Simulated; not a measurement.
**Cu: one change and its effect**

System: Cu (C2/m, 3 atoms in the cell).
Method of run 1: DFT PBEsol, scalar-relativistic, plane waves, PAW, no spin polarisation.

The structure was made by swapping elements on the sites of another compound; it need not be a known phase. Text and figures count atoms from 1; the logs count them from 0 in places.

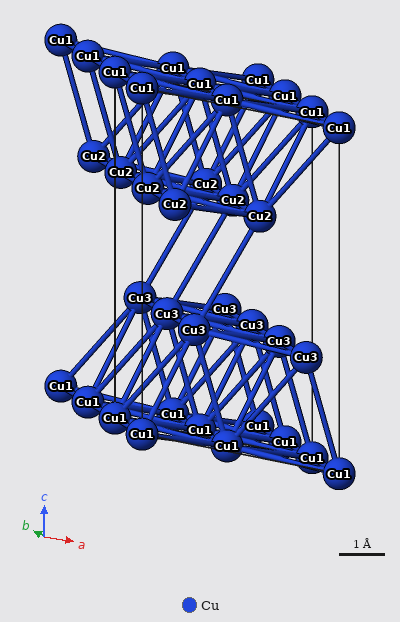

The structure as given in the input (ball-and-stick view of the cell 2 times as large as that of the calculation, set on its symmetry axes, repeated 1 × 3 × 1, seen slightly off an axis; atoms are numbered from 1 in the order of the input). Near neighbours in the crystal (not all of them lie inside the picture): Cu has 12 Cu at 2.71 to 2.96 Å; Cu has 10 Cu at 2.71 to 2.96 Å.

## Input, run 1
```yaml
crystal:
  lattice:
    - [2.3383362038, -1.3623915267, -0.0172291694]
    - [2.3383362038, 1.3623915267, -0.0172291694]
    - [-1.6964108036, 0.0, 7.6906840552]
  atoms:
    - { symbol: Cu, position: [0.0, 0.0, 0.0] }
    - { symbol: Cu, position: [0.1667149391, 0.1667149391, 0.6829328691] }
    - { symbol: Cu, position: [0.8332850609, 0.8332850609, 0.3170671309] }
basis:
  ecutwfc: 420
kpoints:
  mp_grid: { grid: [8, 8, 4] }
hamiltonian:
  xc: pbesol
scf:
  occupations: { method: gaussian, width: 0.1 }
output:
  forces: true
  stress: true
  eigenvalues: true
```

Launched with:
```bash
dft run input.yaml --threads 1 --pin off --max-ram 1331MiB --backend cpu --events-out ev --progress --plain --runs-dir out
```

Hardware: 1 thread of an Arm (aarch64) CPU, shared host.

## Output, shortened to warnings, some set-up lines, iterations and results (run 1)
```
Basis set: ecut = 420 eV, 963 PW (Γ), exchange–correlation on 40×40×108 points (8 copies of the dense FFT grid, shifted against one another)
Symmetry: 4 space group operations
k-points: 78 of 256
Initial density: superposition of atomic densities (neutral atoms: chi_scale 0, normalization atom), corrected by the library's trained network
[...]
SCF iter   1: F=—  HF=-19764.598555 eV  |F-HF|=—  |Δ(HF+E_count)|=         —  Δρ=2.22e-2  dr2=1.39e-1  ethr=1.77e-3  ⟨swp⟩=5.5  Hψ=9167  notcnv=0  defer=25
SCF iter   2: F=—  HF=-19764.574205 eV  |F-HF|=—  |Δ(HF+E_count)|=   2.43e-2  Δρ=3.22e-3  dr2=4.49e-3  ethr=2.44e-4  ⟨swp⟩=2.3  Hψ=4659  notcnv=0  defer=123
SCF iter   3: F=—  HF=-19764.573026 eV  |F-HF|=—  |Δ(HF+E_count)|=   1.18e-3  Δρ=2.47e-3  dr2=2.74e-3  ethr=7.88e-6  ⟨swp⟩=1.0  Hψ=2607  notcnv=0  defer=123
SCF iter   4: F=—  HF=-19764.572214 eV  |F-HF|=—  |Δ(HF+E_count)|=   8.11e-4  Δρ=3.38e-4  dr2=9.27e-5  ethr=4.80e-6  ⟨swp⟩=2.3  Hψ=3811  notcnv=0  defer=123
SCF iter   5: F=—  HF=-19764.572262 eV  |F-HF|=—  |Δ(HF+E_count)|=   4.81e-5  Δρ=1.03e-4  dr2=1.60e-5  ethr=1.63e-7  ⟨swp⟩=2.1  Hψ=3762  notcnv=0  defer=123
SCF iter   6: F=—  HF=-19764.572264 eV  |F-HF|=—  |Δ(HF+E_count)|=   1.60e-6  Δρ=2.96e-5  dr2=2.35e-6  ethr=2.81e-8  ⟨swp⟩=1.0  Hψ=2607  notcnv=0  defer=123
SCF iter   7: F=—  HF=-19764.572264 eV  |F-HF|=—  |Δ(HF+E_count)|=   2.97e-7  Δρ=1.26e-5  dr2=1.65e-7  ethr=4.12e-9  ⟨swp⟩=1.0  Hψ=2607  notcnv=0  defer=123
SCF iter   8: F=-19764.572263 eV  HF=-19764.572264 eV  |F-HF|=1.09e-7  |Δ(HF+E_count)|=   1.95e-8  Δρ=1.28e-5  dr2=9.16e-8  ethr=1.75e-10  ⟨swp⟩=7.5  Hψ=10839  notcnv=0
SCF 1 converged in 8 iterations: F = -19764.572263 eV  dr2 = 9.16e-8
SCF converged after 8 iterations
Free energy (F): -19764.572263 eV
Harris-Foulkes:  -19764.572264 eV  (|F-HF|=1.09e-7)
Internal energy: -19764.560805 eV  (E = F + TS)
E sigma→0 (E₀):  -19764.566534 eV
Entropy (-TS):   -0.011459 eV (-3.820 meV/atom)
Fermi energy:    10.728389 eV
--- Per-component energies (eV) ---
  E_band       = -1380.568393
  E_kinetic    = 892.406080
  E_local      = -14067.149766  (includes V_loc(G=0)·N_el)
  E_nonlocal   = 1189.388638
  E_hartree    = 6157.558053
  E_xc         = -259.242070
  E_vxc        = -335.703880  (∫ρ·V_xc dr)
  E_paw        = -4893.163507  (= ΣΔE_a)
  E_vpaw       = -1374.623252  (= ΣTr[D̂ρ^β])
  E_aug_tail   = 0.000829  (compensation charges beyond the density's cutoff)
  E_ewald      = -8784.977668
  E_core_change = 0.618607  (= ΣΔE_core)
  E_smearing   = -0.011459  (= −TS)
  E_closure    = 0.000000  (closes the sum)
  Σ components = -19764.572263   (vs F -19764.572263, Δ=0.00e0)
--- Forces (eV/Å), atoms counted from 1 ---
  atom   1  Cu     0.00000000     0.00000000     0.00000000
  atom   2  Cu     0.04975603    -0.00000000     0.21801475
  atom   3  Cu    -0.04975603     0.00000000    -0.21801475
  max |Σ_I F_I| component: 5.55e-17 eV/Å
--- Stress (GPa, compression-positive) ---
      -21.858827      -0.000000       0.038185
       -0.000000     -21.095818       0.000000
        0.038185       0.000000     -23.116361
  P = ⅓ Tr σ = -22.0237 GPa (-220.237 kbar)
```

For run 2 the input was changed thus:
```diff
-  mp_grid: { grid: [8, 8, 4] }
+  mp_grid: { grid: [18, 18, 6] }
```

Predict how the results change.

The free energy of run 2 is 14.4 meV per atom lower, which measures how much it depends on this numerical setting. The largest force goes from 0.224 to 0.197 eV/Å. The SCF takes 9 iterations against 8. The irreducible k-points go from 78 to 524.

## Output, shortened to warnings, some set-up lines, iterations and results (run 2)
```
Basis set: ecut = 420 eV, 963 PW (Γ), exchange–correlation on 40×40×108 points (8 copies of the dense FFT grid, shifted against one another)
Symmetry: 4 space group operations
k-points: 524 of 1944
Initial density: superposition of atomic densities (neutral atoms: chi_scale 0, normalization atom), corrected by the library's trained network
[...]
SCF iter   1: F=—  HF=-19764.640733 eV  |F-HF|=—  |Δ(HF+E_count)|=         —  Δρ=2.16e-2  dr2=1.32e-1  ethr=1.77e-3  ⟨swp⟩=5.5  Hψ=61258  notcnv=0  defer=157
SCF iter   2: F=—  HF=-19764.617397 eV  |F-HF|=—  |Δ(HF+E_count)|=   2.33e-2  Δρ=3.01e-3  dr2=4.45e-3  ethr=2.32e-4  ⟨swp⟩=2.2  Hψ=31237  notcnv=0  defer=835
SCF iter   3: F=—  HF=-19764.616277 eV  |F-HF|=—  |Δ(HF+E_count)|=   1.12e-3  Δρ=2.41e-3  dr2=2.89e-3  ethr=7.81e-6  ⟨swp⟩=1.0  Hψ=17504  notcnv=0  defer=835
SCF iter   4: F=—  HF=-19764.615489 eV  |F-HF|=—  |Δ(HF+E_count)|=   7.88e-4  Δρ=3.42e-4  dr2=1.77e-4  ethr=5.08e-6  ⟨swp⟩=2.3  Hψ=25864  notcnv=0  defer=835
SCF iter   5: F=—  HF=-19764.615534 eV  |F-HF|=—  |Δ(HF+E_count)|=   4.55e-5  Δρ=1.12e-4  dr2=3.36e-5  ethr=3.10e-7  ⟨swp⟩=2.6  Hψ=28136  notcnv=0  defer=835
SCF iter   6: F=—  HF=-19764.615528 eV  |F-HF|=—  |Δ(HF+E_count)|=   6.21e-6  Δρ=1.26e-4  dr2=1.23e-5  ethr=5.89e-8  ⟨swp⟩=2.6  Hψ=28561  notcnv=0  defer=835
SCF iter   7: F=—  HF=-19764.615527 eV  |F-HF|=—  |Δ(HF+E_count)|=   1.43e-6  Δρ=3.69e-5  dr2=8.07e-7  ethr=2.15e-8  ⟨swp⟩=2.5  Hψ=25728  notcnv=0  defer=835
SCF iter   8: F=—  HF=-19764.615527 eV  |F-HF|=—  |Δ(HF+E_count)|=   1.38e-7  Δρ=1.15e-5  dr2=1.10e-7  ethr=1.42e-9  ⟨swp⟩=2.0  Hψ=24619  notcnv=0  defer=835
SCF iter   9: F=-19764.615526 eV  HF=-19764.615526 eV  |F-HF|=1.59e-9  |Δ(HF+E_count)|=   9.07e-9  Δρ=2.01e-6  dr2=3.30e-9  ethr=1.75e-10  ⟨swp⟩=6.9  Hψ=59917  notcnv=0
SCF 1 converged in 9 iterations: F = -19764.615526 eV  dr2 = 3.30e-9
SCF converged after 9 iterations
Free energy (F): -19764.615526 eV
Harris-Foulkes:  -19764.615526 eV  (|F-HF|=1.59e-9)
Internal energy: -19764.608150 eV  (E = F + TS)
E sigma→0 (E₀):  -19764.611838 eV
Entropy (-TS):   -0.007376 eV (-2.459 meV/atom)
Fermi energy:    10.681372 eV
--- Per-component energies (eV) ---
  E_band       = -1380.459832
  E_kinetic    = 892.417337
  E_local      = -14067.465170  (includes V_loc(G=0)·N_el)
  E_nonlocal   = 1189.496619
  E_hartree    = 6157.824819
  E_xc         = -259.237911
  E_vxc        = -335.698449  (∫ρ·V_xc dr)
  E_paw        = -4893.285612  (= ΣΔE_a)
  E_vpaw       = -1374.858948  (= ΣTr[D̂ρ^β])
  E_aug_tail   = 0.000829  (compensation charges beyond the density's cutoff)
  E_ewald      = -8784.977668
  E_core_change = 0.618607  (= ΣΔE_core)
  E_smearing   = -0.007376  (= −TS)
  E_closure    = 0.000000  (closes the sum)
  Σ components = -19764.615526   (vs F -19764.615526, Δ=0.00e0)
--- Forces (eV/Å), atoms counted from 1 ---
  atom   1  Cu     0.00000000     0.00000000     0.00000000
  atom   2  Cu     0.05259405    -0.00000000     0.18965869
  atom   3  Cu    -0.05259405     0.00000000    -0.18965869
  max |Σ_I F_I| component: 0.00e0 eV/Å
--- Stress (GPa, compression-positive) ---
      -21.405846      -0.000000      -0.381642
       -0.000000     -21.620368       0.000000
       -0.381642       0.000000     -23.455356
  P = ⅓ Tr σ = -22.1605 GPa (-221.605 kbar)
```

## The two runs side by side

| quantity | run 1 | run 2 |
| --- | --- | --- |
| outcome | converged | converged |
| free energy per atom (eV) | −6588.1908 | −6588.2052 |
| energy per atom, smearing taken to zero (eV) | −6588.1888 | −6588.2039 |
| gap on the mesh (eV) | 0.00 | 0.00 |
| pressure (GPa) | −22.02 | −22.16 |
| largest force (eV/Å) | 0.224 | 0.197 |
| SCF iterations | 8 | 9 |
| irreducible k-points | 78 | 524 |
| plane waves at Γ | 963 | 963 |
| wall time (shared host) | 6.6 s | 47 s |

For both runs: The cell is under a tension of 22 GPa at this level, so it is not at its volume of zero pressure.
